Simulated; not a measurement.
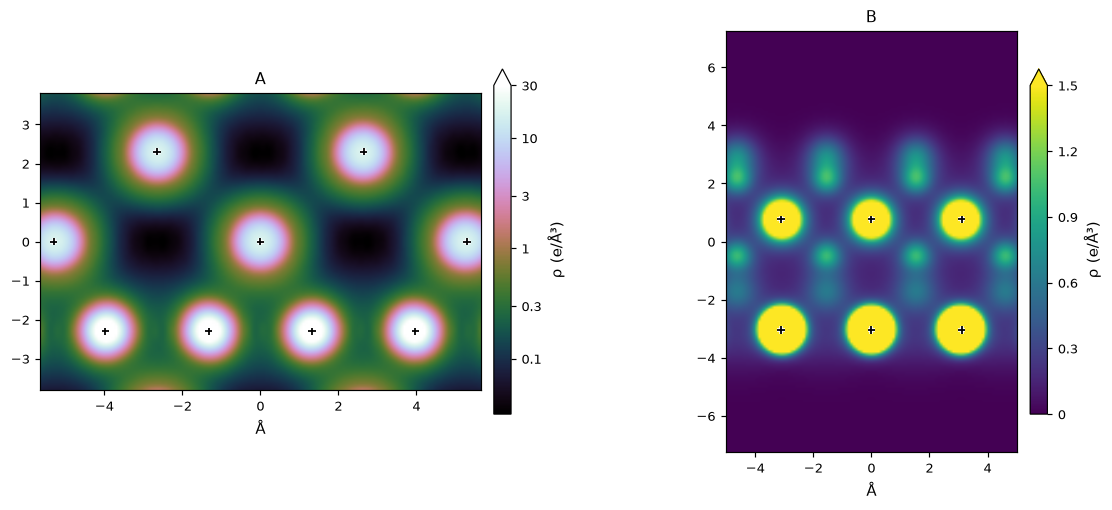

The valence electron density of 2 systems, each on a plane through atoms (crosses mark nuclei in the plane).

Computed with DFT r2SCAN, scalar-relativistic, plane waves, PAW.

System 1: TaN (slab), the (100) plane of the calculation cell, a cut from vacuum to vacuum. Relaxed with some atoms or directions held in place (force components of up to 0.6 eV/Å remain).

System 2: NiTe, the (110) plane of the conventional cell. Space group P6₃/mmc; the program warned that a starting moment wasn't kept; spin-polarised, but the moments vanished.

```
Te Ni
1.0
     3.99167    0.00000    0.00000
    -1.99584    3.45689    0.00000
     0.00000    0.00000    5.29534
Te Ni
2 2
Direct
  0.33333 0.66667 0.25000
  0.66667 0.33333 0.75000
  0.00000 0.00000 0.00000
  0.00000 0.00000 0.50000
```

> Which map belongs to which system?

Panel A is system 2, NiTe: the plane holds Te and Ni. Ni–Te (2.66 Å): ρ at the midpoint is about 0.38 e/Å³. Panel B is system 1, TaN: the plane holds Ta and N. Ta–Ta (3.11 Å): ρ at the midpoint is about 0.24 e/Å³.

Wall time of the runs: r2SCAN relaxation (6 atoms), 61 s on 2 threads of Arm Neoverse V1; r2SCAN cell relaxation (4 atoms), 12 min on one thread of Arm Neoverse V2. Each time covers all that its run computed. The hosts were shared, and the program was a development build.
